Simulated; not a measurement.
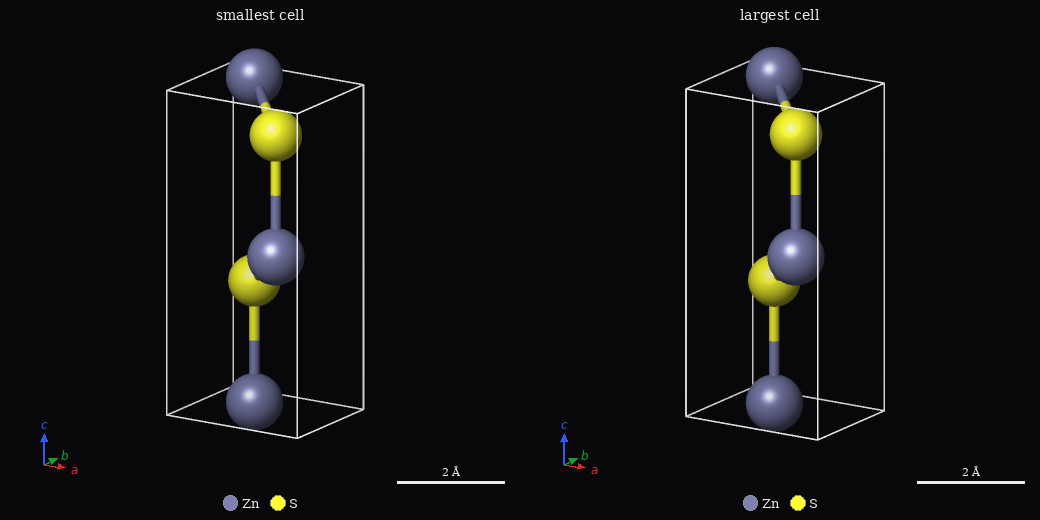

ZnS, wurtzite, space group P6₃mc (No. 186), relaxed (cell and atoms, zero pressure) with four choices of dispersion term on top of PBEsol; the smallest and the largest of the relaxed conventional cells are drawn to one scale (sticks follow a distance rule). The start was a structure as deposited in the Crystallography Open Database.

Alike in all runs: unnamed code; functional PBEsol; potentials built-in PAW; cutoff 420 eV; k mesh 8 × 8 × 5 on the run's cell of 4 atoms; occupations fermi-dirac, width 0.05 eV; no spin polarisation; no spin-orbit coupling.

| level | volume (Å³/atom) | a (Å) | c (Å) | gap (eV) |
| --- | --- | --- | --- | --- |
| none | 19.22 | 3.782 | 6.209 | 2.15 |
| D3(BJ) | 18.70 | 3.746 | 6.154 | 2.28 |
| D3(BJ)-ATM | 18.78 | 3.752 | 6.162 | 2.26 |
| D4 | ? | ? | ? | ? |

**What does D4 give?**

Volume 18.88 Å³/atom; a 3.758 Å; c 6.175 Å; gap 2.23 eV. That is between D3(BJ)-ATM and none in volume.

**Order the levels by the relaxed volume, smallest first.**

D3(BJ) (18.70 Å³/atom), D3(BJ)-ATM (18.78 Å³/atom), D4 (18.88 Å³/atom), none (19.22 Å³/atom). Rows within a few tenths of a per cent can't be told apart.

Gaps are the least found on the k-mesh, which misses some points of high symmetry; where the band edges lie there, the true gap is smaller, at times by an eV.

Caveat: the plane-wave basis is chosen anew once the cell has moved, so the energies of steps on either side of that aren't comparable; semilocal functionals give gaps below the measured ones.

Run times: 4 timed runs behind this (inputs of 4 atoms) took 16 to 20 s of wall time each, on one thread of Intel Xeon at 2.3 GHz. For example: PBEsol cell relaxation, 16 s; PBEsol+D4 cell relaxation, 17 s; PBEsol+D3(BJ) cell relaxation, 19 s. Launch command: `dft run input.yaml --threads 1 --pin off --max-ram 3584MiB --backend cpu --events-out ev --progress --plain --runs-dir out`. Each time covers all that its run computed. The hosts were shared, so the times are rough. The program was a development build.
